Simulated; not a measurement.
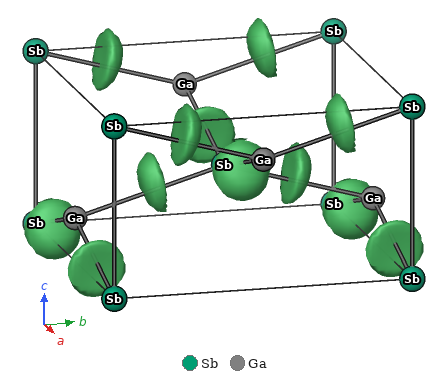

GaSb. Isosurface of the ELF at 0.55 (green), seen slightly off an axis. Only the valence region is drawn (cores and ρ < 0.01 e/Å³ removed). Sticks mark near contacts.

Space group I-4m2; a cell that goes back to a database of computed crystals (as listed there, or changed since), not necessarily the ambient phase.

These are results of an electronic-structure code, Kohn-Sham DFT of a periodic cell, PBE, built-in PAW, not measurements.

### What do the ELF domains correspond to?

The surface consists of eight regions between bonded Ga–Sb atoms, counted in one cell of 4 atoms. Regions shared between cells count once.

Values along some short contacts:
Ga–Sb (2.87 Å): the ELF peaks at about 0.60 between the atoms. Sb–Sb (3.18 Å): the ELF is about 0.45 at the midpoint.

### Metal or insulator at this level of theory?

It is gapless in this calculation (a metal or semimetal).

Cost: the PBE single point behind this (2 atoms in its input) needed 6.2 s of wall time on 2 threads of Arm Neoverse V1, with a peak memory of 0.4 GiB. The host was shared with other jobs. The program was a development build.
